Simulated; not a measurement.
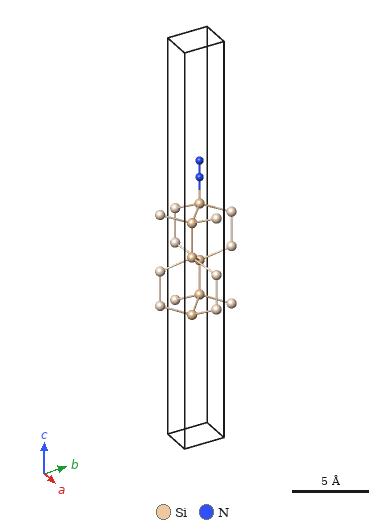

We look at a ball-and-stick model of the crystal slightly off an axis. Lines trace the edges of the simulation cell. Periodic images bonded to atoms of the box are shown as well, in fainter colours.

Describe the arrangement of the atoms.

- Its composition is Si₃N.
- One cell contains 6 Si, 2 N, 8 atoms in all.
- N takes two kinds of site: 1b with one Si and one N in a nearly linear arrangement (about 1.8 Å to Si, 1.1 Å to N); 1b with one N at about 1.1 Å.
- Taking the drawn bonds, one finds coordination numbers of Si 3 to 4 (mean 3.8).
- The contacts within bonding distance build Si3N layers parallel to (001).

The model was built from a structure based on an entry of the Materials Project, from which, or from its relaxed cell, a slab was cut and an adsorbate added. The atoms were relaxed in a fixed cell with DFT PBEsol, scalar-relativistic, plane waves, PAW, but for three held in place.

The PBEsol relaxation behind this (8 atoms in its input) took 29 s of wall time on one thread of AMD EPYC 9R45 (Zen 5), with a peak memory of 0.56 GiB. The host was shared, so the time is rough. The program was a development build.
